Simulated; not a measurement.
System: WS₂, space group R3m (No. 160).

Structure:
```yaml
crystal:
  lattice:
    - [1.57900, 0.91160, 6.16330]
    - [-1.57900, 0.91160, 6.16330]
    - [0.00000, -1.82330, 6.16330]
  atoms:
    - { symbol: W, position: [0.00000, 0.00000, 0.00000] }
    - { symbol: S, position: [0.75030, 0.75030, 0.75030] }
    - { symbol: S, position: [0.58100, 0.58100, 0.58100] }
```

How it was computed, with an electronic-structure code: periodic Kohn-Sham DFT of a crystal at fixed atoms, scaled to the stated factor times the given cell; pressure positive in compression, energy less spherical unpolarised free atoms. Level: PBE.

method all-electron LAPW; relativity scalar; k mesh 13×13×13; occupations Fermi–Dirac; smearing width 0.08 eV; basis error target 0.5 (meV/atom); nucleus Gaussian.

V(given) is 17.74 Å³/atom.

Describe the result: the energy less free atoms and pressure against V/V(given). The V/V(given) takes the values 0.96, 0.99, 1.02, 1.06.

The energy less free atoms is −7.3072 eV/atom at V/V(given) 0.96 and −7.3436 eV/atom at 1.06; the lowest computed point is at V/V(given) 1.02 (−7.3510 eV/atom). The pressure falls from 12.5 GPa at V/V(given) 0.96 to −4.4 GPa at 1.06, and changes sign near 1.03.

| V/V(given) | energy less free atoms (eV/atom) | pressure (GPa) |
| --- | --- | --- |
| 0.96 | −7.3072 | 12.5 |
| 0.99 | −7.3383 | 6.4 |
| 1.02 | −7.3510 | 1.3 |
| 1.06 | −7.3436 | −4.4 |

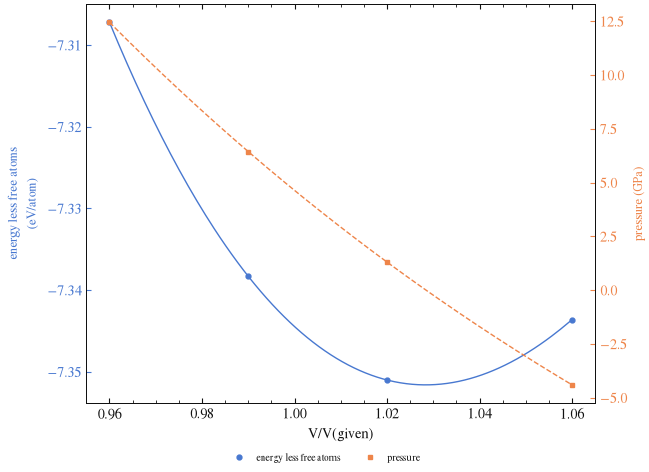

Caveats: no spin-orbit coupling on heavy atoms; shape and atomic fractions are frozen while scaling, which makes layered, chain and framework solids too stiff.

Timing: 4 timed runs behind this (inputs of 3 atoms) needed 2.4 to 2.8 min of wall time each, on one thread of Intel Xeon 6975P-C (Granite Rapids). Launch command: `dft run input.yaml --threads 1 --pin off --max-ram 4096MiB --backend cpu --events-out ev --progress --plain --runs-dir out`. The hosts were shared with other jobs. The program was a development build.
